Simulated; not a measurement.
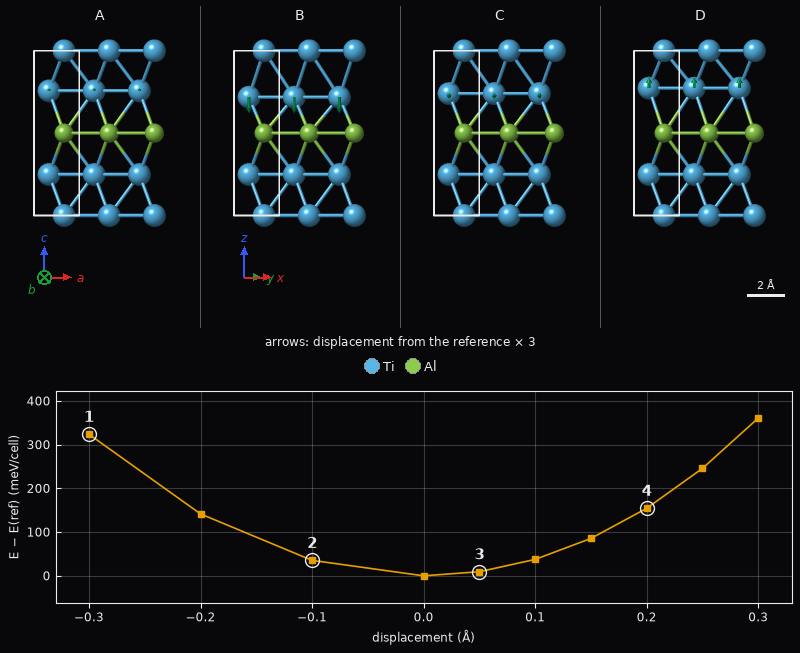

Solid Ti3Al (P-6m2): a Ti atom (one in each cell of 4 atoms) is moved along Cartesian [0 0 1], all else fixed. The frames are shuffled; the numbered points of the plot belong to them. The picture is a ball-and-stick view of the cell of the calculation, repeated 3 × 3 × 1 with one cell outlined, seen along the b axis. Green arrows: displacements from the reference.

All numbers below come from DFT PBEsol, scalar-relativistic, plane waves, PAW. Set-up: plane-wave cutoff 420 eV; k-point mesh 18 × 18 × 6; occupations gaussian; smearing width 0.15 eV; no spin polarisation. Energies (free energies at the smearing named) are counted from the relaxed crystal.

Question: Which frame belongs to which numbered point?

Answer: Point 1 is frame B (the displacement −0.30 Å, 324 meV/cell); 2 is frame C (the displacement −0.10 Å, 35 meV/cell); 3 is frame A (the displacement 0.05 Å, 9 meV/cell); 4 is frame D (the displacement 0.20 Å, 154 meV/cell). Of the computed points the lowest is at the displacement 0.00 Å, 0 meV/cell. The end points stand at 324 meV/cell (−0.30 Å) and 361 meV/cell (0.30 Å). A fit over the points gives a curvature at zero of about 7.3 eV/Å². The well is nearly symmetric. At the highest point the shortest interatomic distance is 2.59 Å, against 2.82 Å in the reference. The distortion takes the space group from P-6m2 to P3m1.

Run times: 10 of the runs behind this (PBEsol single point; inputs of 4 atoms) took 15 to 21 s of wall time each (median 16 s), on one thread of Intel Xeon Platinum 8488C (Sapphire Rapids). Launch command: `dft run input.yaml --threads 1 --pin off --max-ram 2560MiB --backend cpu --events-out ev --progress --plain --runs-dir out`. The hosts were shared, and the program was a development build.
